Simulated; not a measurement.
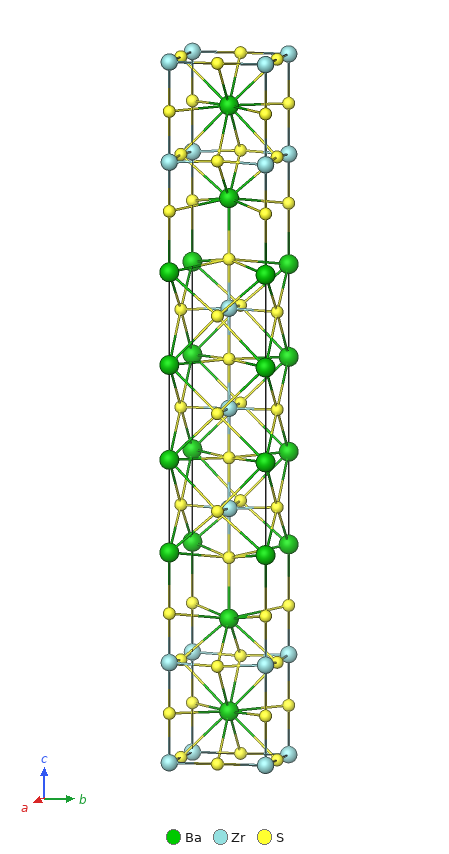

Crystal structure, ball-and-stick style, seen slightly off an axis. The parallelepiped is the conventional unit cell.

Ba4Zr3S10, space group I4/mmm (No. 139), a = 5.021 Å, b = 5.021 Å, c = 35.761 Å, α = 90.00°, β = 90.00°, γ = 90.00°. The structure was taken from a structure listed in the Materials Project. Earlier steps of the study may have refined or changed the cell and positions. It was the input of a calculation with the program.

This one geometry was computed with an electronic-structure code (DFT, plane waves, PAW) at four levels of theory: HSE06, r2SCAN, PBE with spin-orbit coupling and PBE. It was relaxed beforehand with r2SCAN.

How does the band gap change with the level of theory?

PBE with spin-orbit coupling: a gap of 0.47 eV, indirect; PBE: a gap of 0.48 eV, indirect; r2SCAN: a gap of 0.77 eV, indirect; HSE06: a gap of 1.21 eV, indirect.

Collect the results in a table.

| level | cutoff (eV) | k-mesh of the run's cell | gap (eV) | pressure (GPa) |
| --- | --- | --- | --- | --- |
| HSE06 | 420 | 4×4×4 | 1.21 | -0.7 |
| r2SCAN | 500 | 8×8×8 | 0.77 | 0.0 |
| PBE with spin-orbit coupling | 420 | 8×8×8 | 0.47 | 0.3 |
| PBE | 420 | 8×8×8 | 0.48 | 0.3 |

Gaps are taken on the k-mesh, the band path or extra points of each run.

Cost: 4 timed runs behind this (inputs of 17 atoms) took 33 s to 8.7 min of wall time each, on one NVIDIA H100 GPU, with 2 threads of AMD EPYC 7R13 (Zen 3). Among them: PBE band structure, 33 s; r2SCAN single point, 38 s; HSE06 single point, 8.7 min. This isn't a like-for-like benchmark. The hosts were shared, so the times are rough. The program was a development build.
